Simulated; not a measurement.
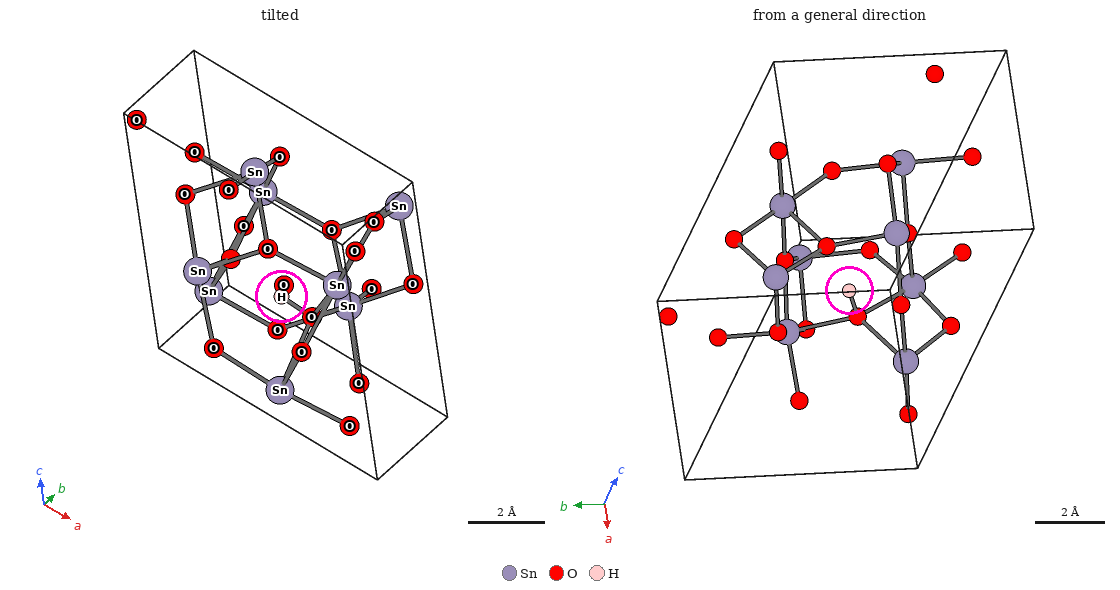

Crystal structure, ball-and-stick style, seen slightly off an axis and from a general direction. The edges of the supercell are marked. The host is SnO2, in a cell of 24 sites, and the cell carries a charge of -1. A ring marks the defect's site.

### How does this supercell depart from the perfect host?

An interstitial hydrogen atom. It is bonded to one O at about 1.0 Å.

The atoms were relaxed in the host's cell with DFT PBE, scalar-relativistic, plane waves, PAW.

Run time: the PBE relaxation behind this (25 atoms in its input) took 2.5 min of wall time on 4 threads of AMD EPYC 7R43 (Zen 3), with a peak memory of 1.3 GiB. The machine was shared with other jobs. The program was a development build.
